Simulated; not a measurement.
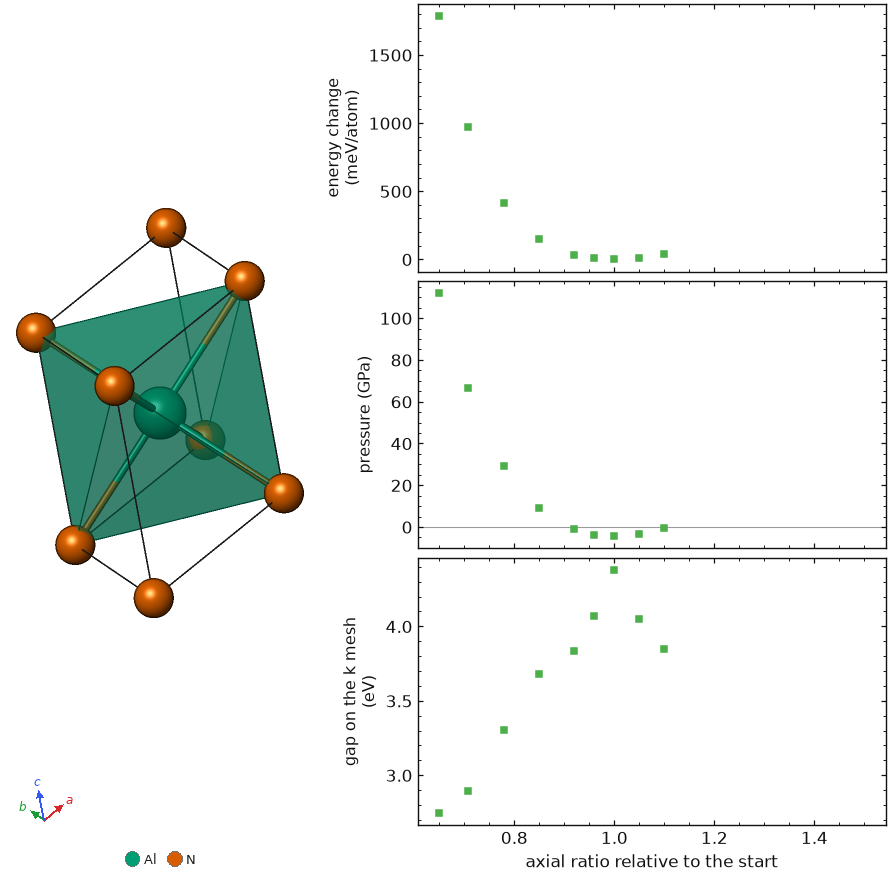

The plot gives the computed energy change, pressure and gap on the k mesh against relative axial ratio for AlN, space group Fm-3m (No. 225). The cell is drawn beside the plot.

Structure:
```
CELL_PARAMETERS angstrom
0.00000 2.03452 2.03452
2.03452 0.00000 2.03452
2.03452 2.03452 0.00000
ATOMIC_POSITIONS crystal
Al 0.50000 0.50000 0.50000
N 0.00000 0.00000 0.00000
```

Method: deformation of a crystal at fixed volume, lengths along the axis scaled against those across it, fractional coordinates fixed, by plane-wave density functional theory with PAW datasets, free energies less that of the undisturbed cell, pressure positive in compression; scalar-relativistic. Level: PBEsol, no spin polarisation.

wave cutoff 420 eV; k mesh 10×10×10; occupations Gaussian; smearing width 0.05 eV; k shift (0, 0, 0) (mesh steps); start as given; path tetragonal; axis direction (0, 0, 1) (Cartesian unit vector).

The points at relative axial ratio 1.200, 1.300, 1.414 and 1.500 are left out of the plot. What values does the calculation give there?

| axial ratio relative to the start | energy change (meV/atom) | pressure (GPa) | gap on the k mesh (eV) |
| --- | --- | --- | --- |
| 1.200 | 132 | 10 | 3.862 |
| 1.300 | 272 | 24 | 4.170 |
| 1.414 | 487 | 44 | 3.921 |
| 1.500 | 689 | 61 | 3.355 |

Caveats: reference crystal is not relaxed.

Timing: 13 of the runs behind this (PBEsol single point; inputs of 2 atoms) took 0.82 to 5.2 s of wall time each (median 1.3 s), on one thread of Intel Xeon Platinum 8259CL (Skylake/Cascade Lake). Launch command: `dft run input.yaml --threads 1 --pin off --max-ram 2560MiB --backend cpu --events-out ev --progress --plain --runs-dir out`. The hosts were shared with other jobs. The program was a development build.
